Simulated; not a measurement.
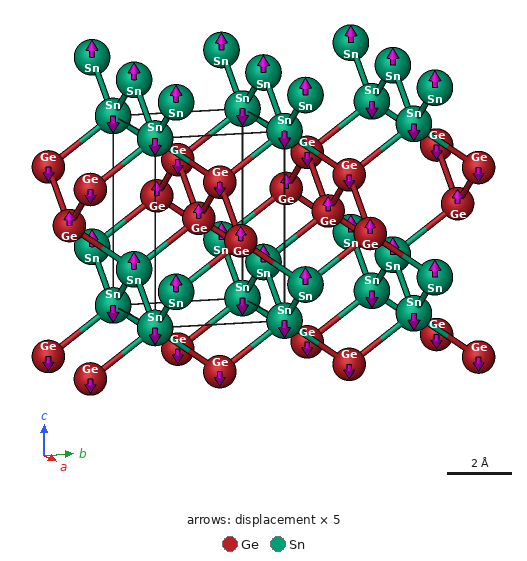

A relaxation of solid SnGe (set up in Pmma). The starting structure is drawn; purple arrows show the displacements (the part carried along by the change of the cell is left out), magnified 5 times.

The picture is a ball-and-stick view of the cell of the calculation, repeated 1 × 2 × 1 with one cell outlined, seen slightly off an axis.

Case: 2 of 4 Sn sites taken by Ge, cell and atoms relaxed.

The calculation used an electronic-structure code, DFT PBEsol, scalar-relativistic, plane waves, PAW.

Input file:
```yaml
crystal:
  lattice:
    - [3.054108633, 3.054108633, 0.0]
    - [-3.054108633, 3.054108633, 0.0]
    - [0.0, 0.0, 6.1082172661]
  atoms:
    - { symbol: Ge, position: [0.5, 0.5, 0.5] }
    - { symbol: Sn, position: [0.0, 0.0, 0.0] }
    - { symbol: Sn, position: [0.5, 0.0, 0.25] }
    - { symbol: Ge, position: [0.0, 0.5, 0.75] }
basis:
  ecutwfc: 420
kpoints:
  mp_grid: { grid: [10, 10, 8] }
hamiltonian:
  xc: pbesol
scf:
  occupations: { method: gaussian, width: 0.1 }
output:
  forces: true
  stress: true
  eigenvalues: true
relax:
  adjacent_minimum: "off"
  f_tol: 0.015
  max_steps: 60
  cell: { stress_tol: 0.15 }
```

Launched with:
```bash
dft run input.yaml --threads 1 --pin off --max-ram 2560MiB --backend cpu --events-out ev --progress --plain --runs-dir out
```

Describe the change and its energy.

The largest moves relative to the cell, 0.11 Å, are those of Sn2 and Sn3. Sn3 goes along +c. Largest moves by element: Sn 0.11 Å, Ge 0.10 Å. The volume changes by +0.6 %, with a 4.319 → 4.295 Å (−0.6 %), b 4.319 → 4.336 Å (+0.4 %), c 6.108 → 6.158 Å (+0.8 %). Among the contacts that change: Sn2–Sn3 2.645 → 2.781 Å, Ge1–Ge4 2.645 → 2.535 Å. Bond angles that change, for instance: Sn2–Sn3–Sn2 109.5° → 101.1°, Ge4–Ge1–Ge4 109.5° → 115.8°. The space group stays Pmma (No. 51). After 4 accepted moves (5 points after the start) the energy has fallen by 62.9 meV per atom. The largest force component goes from 1.4 to 0.0018 eV/Å. The pressure goes from 1.37 to −0.01 GPa. At 1 point the geometry stayed and the basis and grid were re-selected for the new cell (energy shift of less than 0.05 meV per atom at most each time). Cost: 4.7 min on 1 thread of Arm Neoverse V1, on a shared host, peak memory 0.76 GiB.
